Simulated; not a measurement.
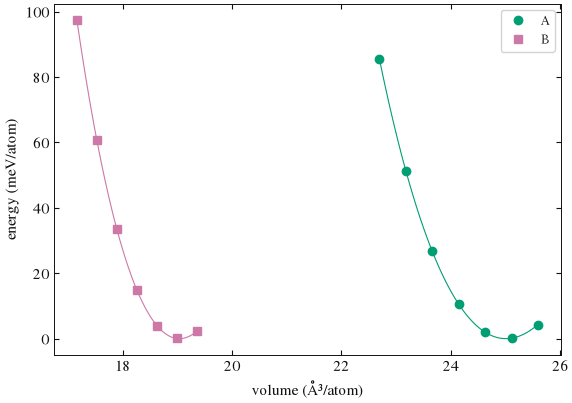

The figure compares two calculations of the energy against volume, each curve from its own zero. The first is for PtS₂, space group P-3m1 (No. 164).

The cell holds 3 atoms.

How it was computed, with an electronic-structure code: plane-wave DFT, no spin polarisation; energies at scaled volumes of the given cell, shape and fractions fixed, counted from the fit's minimum, third-order Birch-Murnaghan fit. Level: PBEsol.

k mesh 9×9×5; occupations Fermi–Dirac; smearing width 0.05 eV; potentials built-in PAW; wave cutoff 420 eV; density cutoff 1680 eV.

In the second, S is replaced by Te on all its sites, which gives Te₂Pt in the same structure. The second calculation uses k mesh 8×8×5.

Q: Which of A and B is the second calculation, and what did the change do?

A: A. The equilibrium volume rises from 19.04 to 25.01 Å³/atom (+31 %) and the bulk modulus falls from 139 to 106 GPa (−24 %).

For both, limits of the calculation: spin-orbit coupling left out, heavy elements; shape and atomic fractions are frozen while scaling, which makes layered, chain and framework solids too stiff.

V0 and the bulk modulus come from third-order Birch–Murnaghan fits.

Of two timed runs behind this (PBEsol equation of state; inputs of 3 atoms), the shorter needed 18 s of wall time and the longer 22 s, on 2 threads of Intel Xeon at 2.7 GHz. The hosts were shared, so the times are rough. The program was a development build.
